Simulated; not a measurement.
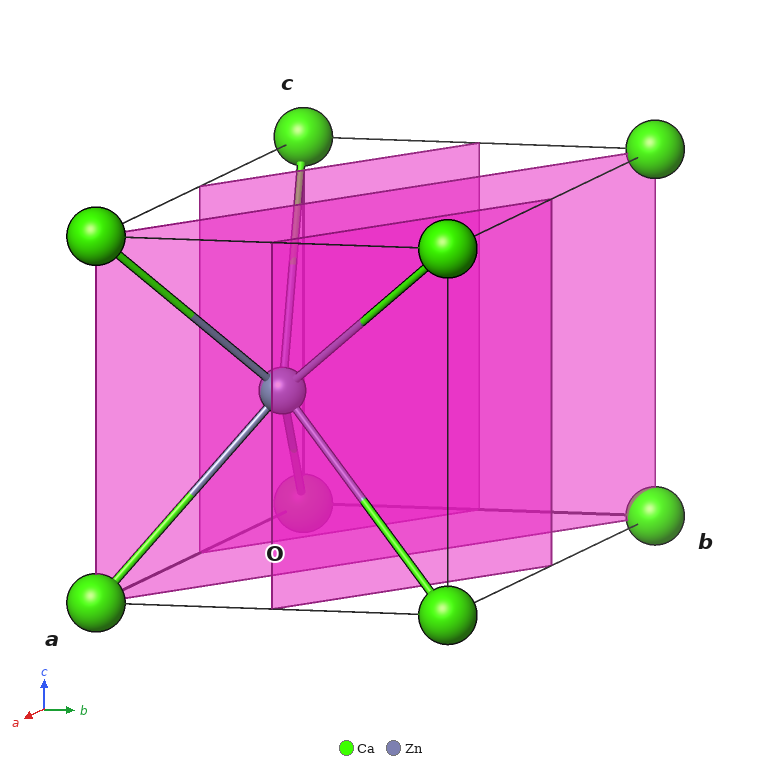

Every member of one family of equally spaced planes, hx + ky + lz = a whole number, that cuts the unit cell is shaded (one member passes through the origin O, touching the cell only at an edge or corner). Crystal: CaZn, the input geometry of an electronic-structure calculation (not necessarily at equilibrium). The drawing is computed from the coordinates (standard cell, symmetry found to 0.002 Å).

a = 3.918 Å, b = 3.918 Å, c = 4.331 Å, α = 90.00°, β = 90.00°, γ = 120.00°.

**Index the planes.**

(2 2 0), in four indices (2 2 −4 0); the opposite sign names the same planes. The member next to the origin meets the axes a at 1/2, b at 1/2, c never.

**What is the spacing?**

d = 0.980 Å.

**Which atoms of the cell lie in these planes (within 0.03 Å)?**

The Ca atom, the Zn atom.

**The space group is No. 187, P-6m2. How many reflections hkl are equivalent to this one (itself included), and does it occur?**

6 reflections are equivalent in the Laue class 6/mmm. The space group allows the reflection.

Cost: the LDA single point behind this (2 atoms in its input) took 26 s of wall time on one thread (processor not recorded). The program was a development build.
